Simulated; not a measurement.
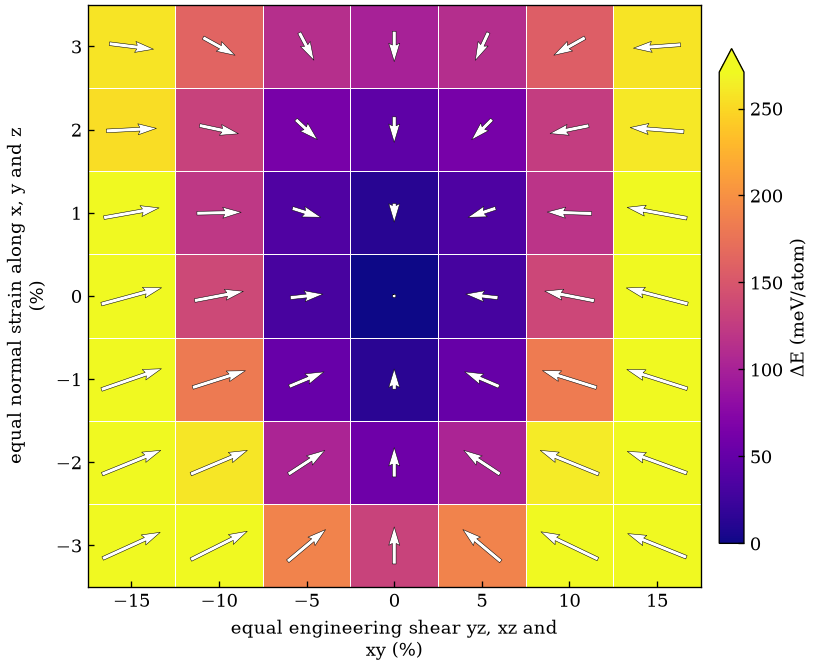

Energy landscape of Pt (Fm-3m, No. 225; 1 atom in the cell). 
- The energy is mapped over two homogeneous strains (x, y and z along the cube axes).
- First axis: equal engineering shear yz, xz and xy. Second axis: equal normal strain along x, y and z.
- Nothing is relaxed (symmetry fixes all fractional coordinates).
- Grid: 7 × 7 points.
- Points are written as (first, second).
- All energies are given in meV/atom relative to the lowest grid point.
- Method: DFT LDA, scalar-relativistic, plane waves, PAW. Settings: cutoff 420 eV, k-mesh 20×20×20, gaussian smearing 0.15 eV, no spin polarisation.

Drawn: one coloured cell a grid point, arrows along the force (downhill), their lengths compressed, one colour for all values above the top of the scale. 

Q: What does the map say about the system?

A: The lowest grid point is at (0 %, 0 %). No other kind of well shows on this grid. The highest grid point, (15 %, −3 %), lies 746 meV/atom above the lowest. Round the minimum the two coordinates are nearly uncoupled.

The whole map (49 points run) took 3.6 min on 1 thread of Intel(R) Xeon(R) 6975P-C (Granite Rapids), on a shared host.

PAW datasets: the set soft_1.
